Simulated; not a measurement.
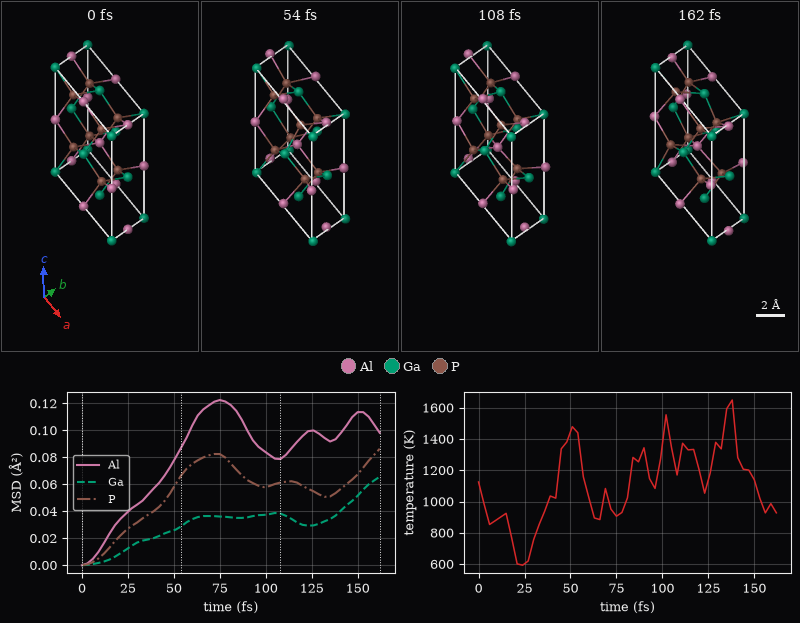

A Born-Oppenheimer molecular dynamics run of a 16-atom cell of AlGaP2 (set up in P-4m2), 162 fs long. Frames and the history of the run. A ball-and-stick model of the simulation cell, seen slightly off an axis. Bonds to atoms that aren't drawn are left out.

Level of theory: DFT PBE, scalar-relativistic, plane waves, PAW. Settings: plane-wave cutoff 420 eV; k-point mesh 2 × 2 × 2; Fermi-Dirac smearing 0.103 eV; volume 1.04 times that of the reference crystal; Langevin thermostat (NVT); set temperature 1200 K; time step 3 fs; friction 0.02 per fs.

Describe the run.

Over the second half the temperature averages 1236 K (spread ±182 K). The potential energy in the second half lies on average 140 meV per atom above the first frame. The mean pressure there is 0.3 GPa. Root-mean-square distances from the starting positions over the second half, with the common drift of all atoms taken out: Al 0.31 Å, P 0.25 Å, Ga 0.20 Å. The run lasts only 162 fs, too short to tell vibration from diffusion.

The PBE dynamics run behind this (16 atoms in its input) needed 1.8 min of wall time on 4 threads of Intel Xeon 6975P-C (Granite Rapids), with a peak memory of 0.86 GiB. The host was shared, so the time is rough. The program was a development build.
